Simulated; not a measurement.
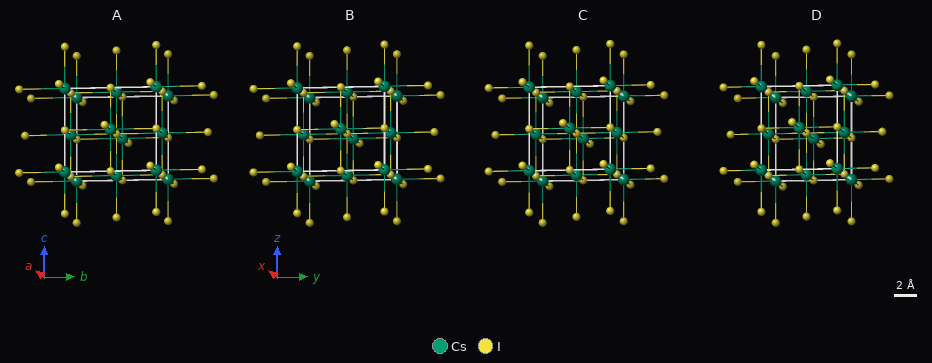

Frames of a one-coordinate scan of crystalline CsI (Fm-3m). x, y and z are the Cartesian axes of the input. Style: ball-and-stick. Shown: the conventional cell (4 times the calculation's cell), along the a axis, with a slight tilt. Lengths and directions refer to the drawn axes.

Theory: DFT PBE, scalar-relativistic, plane waves, PAW. Set-up: plane-wave cutoff 420 eV; k-point mesh 6 × 6 × 6; occupations gaussian; smearing width 0.05 eV; no spin polarisation. Energies (free energies at the smearing named) are counted from the cell as listed in its source, which wasn't relaxed.

What is being scanned?

Answer. The cell is strained along x and oppositely along y, with the atoms kept at their fractional coordinates. In the frames the strain is −0.10 (A), −0.05 (B), 0.025 (C), 0.0875 (D). Their energies are 81.1 meV/atom, 17.8 meV/atom, 4.3 meV/atom, 59.7 meV/atom.

Timing: 9 of the runs behind this (PBE single point; inputs of 2 atoms) took 2.5 to 6.2 s of wall time each (median 6 s), on one thread (processor not recorded). The program was a development build.
